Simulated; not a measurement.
Geometry relaxation, with input and output: Mg$_{8}$CO$_{8}$ (part 3 of 3)

Mg$_{8}$CO$_{8}$ (defect cell, 17 atoms in the cell); DFT LDA, scalar-relativistic, plane waves, PAW, PAW set soft_1, spin-polarised; cutoff 420 eV, 3×3×3 k-mesh, Gaussian smearing of 0.02 eV, collinear spins. The structure derives from an entry of the Crystallography Open Database. It belongs to a series of runs on one base structure; here: end point A relaxed.

Trajectory as extended XYZ, continued
```
17
Lattice="0.0000 4.2110 4.2110 4.2110 0.0000 4.2110 4.2110 4.2110 0.0000" Properties=species:S:1:pos:R:3:forces:R:3 step=6 energy=-19912.29881
Mg   -0.0637   -0.0094    0.0608   -0.3148   0.3157  -0.2330
O     1.8919    2.1285    2.0670   -0.0310  -0.0868   0.1675
Mg    2.0408    2.0860    0.0647   -0.0304  -0.1259   0.0302
O     4.1818    4.2590    2.1348   -0.0794  -0.0515   0.0793
Mg    2.0442   -0.0102    2.1689    0.2353   0.3174   0.3165
O     4.2496    2.1289    4.4253   -0.1689  -0.0869   0.0294
Mg    4.5574    2.4612    1.7592   -0.2776  -0.3963   0.2750
O     6.1448    4.0752    4.3830    0.3996   0.4403  -0.3997
Mg   -0.0692    2.0550    2.1749    0.0459   0.0488  -0.0459
O     2.0548    4.1629    4.2616    0.0361   0.0224  -0.0361
Mg    2.0506    4.1615    2.1503   -0.0179  -0.0470   0.1044
O     4.2012    6.3219    4.1606   -0.1205  -0.0785   0.0225
Mg    2.1577    1.9951    4.1592    0.1654  -0.0789  -0.1649
O     4.2134    4.0586    6.3138   -0.3046   0.5079   0.3020
Mg    4.1664    4.1615    4.2660   -0.1045  -0.0471   0.0179
O     6.3668    6.3217    6.3266   -0.0225  -0.0786   0.1207
C     3.5427    1.2454    2.7725    0.5898  -0.5748  -0.5859
17
Lattice="0.0000 4.2110 4.2110 4.2110 0.0000 4.2110 4.2110 4.2110 0.0000" Properties=species:S:1:pos:R:3:forces:R:3 step=7 energy=-19912.59574
Mg   -0.1187    0.0319    0.0879    0.1991  -0.1524   0.5738
O     1.8685    2.1305    2.0662   -0.2510   0.2843   0.1763
Mg    2.0283    2.0820    0.0771   -0.0216   0.0004   0.0228
O     4.1451    4.2394    2.1716    0.1127  -0.0524  -0.1138
Mg    2.0173    0.0311    2.2243   -0.5727  -0.1498  -0.1980
O     4.2502    2.1309    4.4487   -0.1758   0.2832   0.2477
Mg    4.5882    2.4481    1.7280   -0.2939   0.2921   0.2935
O     6.1829    4.1446    4.3450   -0.3061  -0.2631   0.3053
Mg   -0.0902    2.0624    2.1958    0.1908  -0.0648  -0.1904
O     2.0359    4.1603    4.2805    0.0094  -0.0047  -0.0106
Mg    2.0509    4.1624    2.1779    0.1941  -0.0531  -0.1101
O     4.1768    6.3186    4.1528   -0.1511   0.0573  -0.0280
Mg    2.2471    1.9415    4.0698   -0.0146   0.6476   0.0114
O     4.1903    4.1220    6.3367    0.2467  -0.4821  -0.2493
Mg    4.1387    4.1623    4.2656    0.1095  -0.0518  -0.1939
O     6.3745    6.3185    6.3510    0.0285   0.0571   0.1507
C     3.6454    1.1166    2.6703    0.6959  -0.3478  -0.6875
17
Lattice="0.0000 4.2110 4.2110 4.2110 0.0000 4.2110 4.2110 4.2110 0.0000" Properties=species:S:1:pos:R:3:forces:R:3 step=8 energy=-19912.67410
Mg   -0.1414    0.0522    0.1220    0.3409  -0.2948   0.4032
O     1.8533    2.1469    2.0822   -0.0228   0.2103   0.1320
Mg    2.0128    2.0855    0.0926    0.1376   0.0060  -0.1368
O     4.1306    4.2296    2.1861    0.1811   0.0547  -0.1826
Mg    1.9835    0.0516    2.2473   -0.4021  -0.2929  -0.3419
O     4.2340    2.1473    4.4636   -0.1298   0.2092   0.0212
Mg    4.5815    2.4426    1.7347   -0.0488   0.2302   0.0500
O     6.1928    4.1754    4.3349   -0.4987  -0.3734   0.4981
Mg   -0.0934    2.0630    2.1990   -0.0100   0.0964   0.0096
O     2.0295    4.1651    4.2868   -0.0242   0.0130   0.0239
Mg    2.0729    4.1583    2.1824   -0.1125   0.1991  -0.1401
O     4.1519    6.3263    4.1537   -0.1174   0.1167   0.0489
Mg    2.3018    1.9516    4.0149   -0.3178   0.6916   0.3154
O     4.2052    4.1053    6.3217    0.9903  -2.0470  -0.9908
Mg    4.1341    4.1583    4.2435    0.1397   0.1997   0.1130
O     6.3735    6.3263    6.3758   -0.0480   0.1168   0.1166
C     3.7086    1.0175    2.6076   -0.0575   0.8642   0.0601
17
Lattice="0.0000 4.2110 4.2110 4.2110 0.0000 4.2110 4.2110 4.2110 0.0000" Properties=species:S:1:pos:R:3:forces:R:3 step=9 energy=-19913.08857
Mg   -0.1375    0.0591    0.1647    0.1914  -0.0115  -0.1435
O     1.8873    2.1395    2.1111    0.0097   0.3605   0.0724
Mg    2.0100    2.1017    0.0953    0.0353  -0.0131  -0.0362
O     4.1279    4.2494    2.1886   -0.0145  -0.0125   0.0152
Mg    1.9415    0.0591    2.2431    0.1415  -0.0137  -0.1925
O     4.2053    2.1395    4.4292   -0.0706   0.3620  -0.0072
Mg    4.5254    2.4382    1.7910   -0.4435  -0.2110   0.4463
O     6.1890    4.1988    4.3385   -0.3185   0.0526   0.3174
Mg   -0.0894    2.0626    2.1949   -0.0368  -0.0962   0.0356
O     2.0253    4.1844    4.2912    0.0468  -0.0329  -0.0479
Mg    2.0598    4.1989    2.1734    0.1193   0.0792   0.0532
O     4.1274    6.3637    4.1745    0.0939   0.0873   0.0035
Mg    2.2771    2.0248    4.0394   -0.3365   0.3147   0.3386
O     4.3082    3.9685    6.2185    0.2041  -0.5789  -0.1993
Mg    4.1430    4.1990    4.2565   -0.0527   0.0779  -0.1219
O     6.3529    6.3636    6.3998   -0.0035   0.0876  -0.0929
C     3.7779    0.8522    2.5395    0.4346  -0.4521  -0.4407
17
Lattice="0.0000 4.2110 4.2110 4.2110 0.0000 4.2110 4.2110 4.2110 0.0000" Properties=species:S:1:pos:R:3:forces:R:3 step=10 energy=-19913.54322
Mg   -0.1288    0.0670    0.1803    0.2030   0.3106  -0.2544
O     1.9160    2.1612    2.1380    0.2114   0.0478  -0.0177
Mg    2.0108    2.1188    0.0945   -0.1474  -0.0037   0.1462
O     4.1227    4.2561    2.1938    0.0186   0.0534  -0.0175
Mg    1.9262    0.0674    2.2340    0.2476   0.3057  -0.2026
O     4.1787    2.1611    4.4005    0.0154   0.0474  -0.2107
Mg    4.4581    2.4110    1.8583   -0.8643  -0.4212   0.8675
O     6.1715    4.2331    4.3559    0.2565   0.3103  -0.2552
Mg   -0.0848    2.0585    2.1903   -0.0364  -0.5862   0.0363
O     2.0288    4.1936    4.2876   -0.0040   0.1980   0.0053
Mg    2.0631    4.2307    2.1761    0.2647  -0.0198   0.2246
O     4.1195    6.3904    4.1901    0.1562   0.0455   0.1400
Mg    2.2402    2.0861    4.0764   -0.4188   0.2322   0.4210
O     4.3869    3.8658    6.1397    0.4990  -0.6099  -0.4991
Mg    4.1403    4.2307    4.2529   -0.2240  -0.0205  -0.2666
O     6.3374    6.3903    6.4076   -0.1396   0.0466  -0.1554
C     3.8446    0.6812    2.4730   -0.0381   0.0639   0.0384
17
Lattice="0.0000 4.2110 4.2110 4.2110 0.0000 4.2110 4.2110 4.2110 0.0000" Properties=species:S:1:pos:R:3:forces:R:3 step=11 energy=-19914.06402
Mg   -0.0922    0.0812    0.1831   -0.1956   0.3443  -0.4200
O     1.9656    2.1723    2.1658    0.6344  -0.3290   0.0251
Mg    2.0050    2.1425    0.1002   -0.0667   0.2897   0.0675
O     4.1220    4.2663    2.1945    0.0602   0.0664  -0.0600
Mg    1.9234    0.0817    2.1971    0.4172   0.3414   0.1985
O     4.1509    2.1723    4.3509   -0.0269  -0.3308  -0.6360
Mg    4.3291    2.3706    1.9875   -0.9131  -0.4475   0.9133
O     6.1865    4.2860    4.3408    0.4900   0.2252  -0.4883
Mg   -0.0731    2.0206    2.1785   -0.3343  -0.5782   0.3357
O     2.0345    4.2292    4.2821   -0.0081   0.2856   0.0100
Mg    2.0841    4.2625    2.1827    0.0375   0.0141   0.0345
O     4.1194    6.4125    4.2286    0.1960  -0.0425   0.1216
Mg    2.1560    2.1761    4.1607   -0.2735  -0.3817   0.2727
O     4.4917    3.7394    6.0347   -0.4412   1.7362   0.4410
Mg    4.1338    4.2623    4.2317   -0.0342   0.0157  -0.0371
O     6.2990    6.4126    6.4076   -0.1217  -0.0410  -0.1942
C     3.8955    0.5147    2.4225    0.5800  -1.1676  -0.5844
17
Lattice="0.0000 4.2110 4.2110 4.2110 0.0000 4.2110 4.2110 4.2110 0.0000" Properties=species:S:1:pos:R:3:forces:R:3 step=13 energy=-19914.61488
Mg   -0.0986    0.0997    0.1642    0.0148   0.0063   0.0993
O     2.0595    2.1488    2.2081    0.0244   0.0255  -0.0040
Mg    1.9857    2.2320    0.1197    0.0417  -0.0814  -0.0417
O     4.1328    4.2882    2.1837    0.0389  -0.0295  -0.0389
Mg    1.9415    0.0997    2.2041   -0.0986   0.0065  -0.0145
O     4.1084    2.1487    4.2569    0.0041   0.0255  -0.0246
Mg    4.1124    2.2796    2.2041    0.0061   0.0860  -0.0060
O     6.2690    4.3209    4.2585    0.0104  -0.0291  -0.0104
Mg   -0.1082    2.0609    2.2137    0.0167   0.0978  -0.0164
O     2.0398    4.2917    4.2768   -0.0493  -0.0203   0.0494
Mg    2.1404    4.3250    2.2153   -0.0570  -0.0068  -0.0128
O     4.1347    6.3934    4.2744    0.0094   0.0158   0.0668
Mg    2.0443    2.1716    4.2723    0.0165  -0.0045  -0.0168
O     4.6717    3.7405    5.8552   -0.1119   0.1092   0.1138
Mg    4.1011    4.3251    4.1758    0.0130  -0.0067   0.0562
O     6.2532    6.3934    6.3928   -0.0668   0.0161  -0.0094
C     3.9436    0.2837    2.3734    0.1877  -0.2103  -0.1898
17
Lattice="0.0000 4.2110 4.2110 4.2110 0.0000 4.2110 4.2110 4.2110 0.0000" Properties=species:S:1:pos:R:3:forces:R:3 step=14 energy=-19914.61825
Mg   -0.1000    0.1037    0.1706    0.0118  -0.0116  -0.0347
O     2.0620    2.1529    2.2091    0.0059  -0.0069  -0.0029
Mg    1.9914    2.2228    0.1140   -0.0028   0.0030   0.0029
O     4.1335    4.2920    2.1830   -0.0020   0.0018   0.0019
Mg    1.9350    0.1037    2.2055    0.0345  -0.0114  -0.0117
O     4.1074    2.1528    4.2545    0.0030  -0.0070  -0.0059
Mg    4.1113    2.2801    2.2052    0.0109  -0.0348  -0.0110
O     6.2724    4.3183    4.2551    0.0069  -0.0045  -0.0068
Mg   -0.1100    2.0718    2.2155   -0.0012   0.0257   0.0011
O     2.0349    4.2906    4.2817   -0.0028  -0.0024   0.0027
Mg    2.1417    4.3235    2.2149   -0.0249   0.0052   0.0032
O     4.1350    6.3910    4.2815    0.0018   0.0016   0.0031
Mg    2.0450    2.1697    4.2715   -0.0083   0.0089   0.0082
O     4.6790    3.7447    5.8482   -0.0162   0.0184   0.0169
Mg    4.1016    4.3236    4.1746   -0.0033   0.0052   0.0250
O     6.2460    6.3910    6.3925   -0.0031   0.0016  -0.0018
C     3.9450    0.2708    2.3717   -0.0102   0.0072   0.0098
17
Lattice="0.0000 4.2110 4.2110 4.2110 0.0000 4.2110 4.2110 4.2110 0.0000" Properties=species:S:1:pos:R:3:forces:R:3 step=15 energy=-19914.61843
Mg   -0.0988    0.1023    0.1700    0.0003  -0.0002   0.0011
O     2.0617    2.1528    2.2083    0.0007  -0.0008   0.0005
Mg    1.9911    2.2233    0.1143   -0.0015   0.0015   0.0015
O     4.1333    4.2921    2.1831    0.0002  -0.0003  -0.0002
Mg    1.9355    0.1023    2.2043   -0.0011  -0.0002  -0.0002
O     4.1082    2.1528    4.2548   -0.0005  -0.0008  -0.0007
Mg    4.1122    2.2790    2.2043    0.0002   0.0011  -0.0002
O     6.2727    4.3173    4.2548    0.0008   0.0005  -0.0008
Mg   -0.1095    2.0732    2.2150    0.0017   0.0012  -0.0018
O     2.0347    4.2901    4.2818   -0.0006  -0.0011   0.0006
Mg    2.1412    4.3240    2.2150   -0.0012  -0.0016  -0.0015
O     4.1354    6.3908    4.2818    0.0012   0.0006   0.0008
Mg    2.0453    2.1692    4.2712   -0.0011   0.0012   0.0011
O     4.6779    3.7474    5.8495    0.0031  -0.0028  -0.0028
Mg    4.1015    4.3240    4.1752    0.0014  -0.0016   0.0013
O     6.2458    6.3908    6.3921   -0.0008   0.0007  -0.0012
C     3.9430    0.2715    2.3736   -0.0029   0.0025   0.0026
```

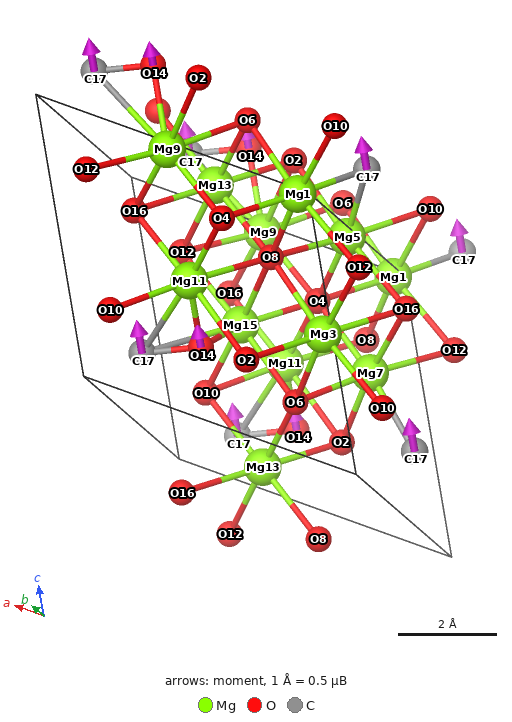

Fig. 1: Magnetic moments of the sites as pink arrows (ball-and-stick view of the cell of the calculation, seen at an oblique angle; bonded neighbours outside the cell are drawn too; atoms are numbered from 1 in the order of the input); small moments hardly show. The run is collinear, so the axis drawn is arbitrary. Site moments: C17 (0.36 μB); O14 (0.25 μB). They are counted near the atoms and needn't add up to the moment of the cell.

This output came from the following input.

Input
```yaml
crystal:
  lattice:
    - [0.0, 4.211, 4.211]
    - [4.211, 0.0, 4.211]
    - [4.211, 4.211, 0.0]
  atoms:
    - { symbol: Mg, position: [0.0, 0.0, 0.0] }
    - { symbol: O, position: [0.25, 0.25, 0.25] }
    - { symbol: Mg, position: [0.0, 0.0, 0.5] }
    - { symbol: O, position: [0.25, 0.25, 0.75] }
    - { symbol: Mg, position: [0.0, 0.5, 0.0] }
    - { symbol: O, position: [0.25, 0.75, 0.25] }
    - { symbol: Mg, position: [0.0, 0.5, 0.5] }
    - { symbol: O, position: [0.25, 0.75, 0.75] }
    - { symbol: Mg, position: [0.5, 0.0, 0.0] }
    - { symbol: O, position: [0.75, 0.25, 0.25] }
    - { symbol: Mg, position: [0.5, 0.0, 0.5] }
    - { symbol: O, position: [0.75, 0.25, 0.75] }
    - { symbol: Mg, position: [0.5, 0.5, 0.0] }
    - { symbol: O, position: [0.75, 0.75, 0.25] }
    - { symbol: Mg, position: [0.5, 0.5, 0.5] }
    - { symbol: O, position: [0.75, 0.75, 0.75] }
    - { symbol: C, position: [0.1174125, 0.622818, 0.1369069], spin: 1.0 }
magnetization:
  spin_polarized: true
basis:
  ecutwfc: 420.0
kpoints:
  mp_grid: { grid: [3, 3, 3] }
hamiltonian:
  xc: lda
  pseudopotentials: { kind: paw, paw: { folder: soft_1 } }
scf:
  occupations: { method: gaussian, width: 0.02 }
  lower_state_search: "off"
relax:
  f_tol: 0.03
  max_steps: 60
  adjacent_minimum: "off"
```

Run as:
```bash
dft run input.yaml --threads 4 --pin off --max-ram 10240MiB --backend cpu --events-out ev --progress --plain --runs-dir out
```

Results in brief

```json
{"quantity": "outcome", "value": "converged"}
{"quantity": "electrons treated", "value": "132"}
{"quantity": "free energy", "value": "−19914.6184 eV"}
{"quantity": "Fermi energy", "value": "11.715 eV"}
{"quantity": "net moment of the cell", "value": "2.00 μB"}
{"quantity": "integrated absolute moment", "value": "2.03 μB"}
{"quantity": "final volume", "value": "149.34 Å³"}
{"quantity": "largest force (length of the vector) at the end", "value": "0.005 eV/Å"}
{"quantity": "hardware", "value": "4 threads of Arm Neoverse V1, 24 GiB of memory available, shared host"}
{"quantity": "wall time", "value": "3.5 min (CPU time 14 min)"}
{"quantity": "peak memory", "value": "0.65 GiB"}
```

Remarks

The electronic state found may not be the lowest one. Notes on the run: a screening estimate came out negative during mixing; the PAW datasets were made with another functional; some starting moments were not kept.
